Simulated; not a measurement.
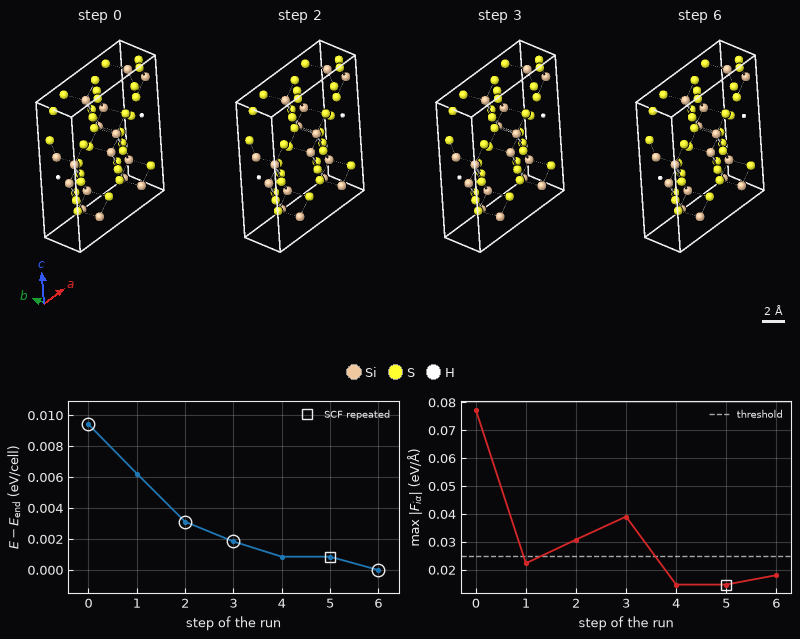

Frames of a relaxation of a defect cell of composition Si₁₆HS₃₂, marked on the history of the run. The picture is a ball-and-stick view of the cell of the calculation, reduced to other axes (origin shifted), seen slightly off an axis. Lengths and directions refer to the drawn axes.

Case: H interstitial, charge +0, atoms relaxed at the host's cell.

Computed with DFT PBE, scalar-relativistic, plane waves, PAW. Set-up: plane-wave cutoff 420 eV; k-point mesh 2 × 2 × 2; occupations gaussian; smearing width 0.01 eV; collinear spin; atoms relaxed in a fixed cell; force threshold 0.025 eV/Å; at most 45 steps.

### What happens along the run?

The largest move is that of the H atom, 0.25 Å roughly along [3 0 −2]. By element the largest moves are H 0.25 Å, S 0.13 Å, Si 0.09 Å. The cell stays as it was. The energy falls by 9.4 meV per cell of the calculation in 5 accepted moves (6 points after the start). The largest force component goes from 0.077 to 0.018 eV/Å. 1 step only repeated the SCF at the same geometry. The forces were under the threshold at step 1 (counted from 0), but the run went on from there. Cost: 28 min on 4 threads of Arm Neoverse N1 (shared host), peak memory 5.1 GiB. From step 0 to 2: S and H atoms move most (0.09 Å), energy −6.3 meV per cell of the calculation. From step 2 to 3: the H atom moves most (0.07 Å), energy −1.3 meV per cell of the calculation. From step 3 to 6: the H atom moves most (0.09 Å), energy −1.8 meV per cell of the calculation.
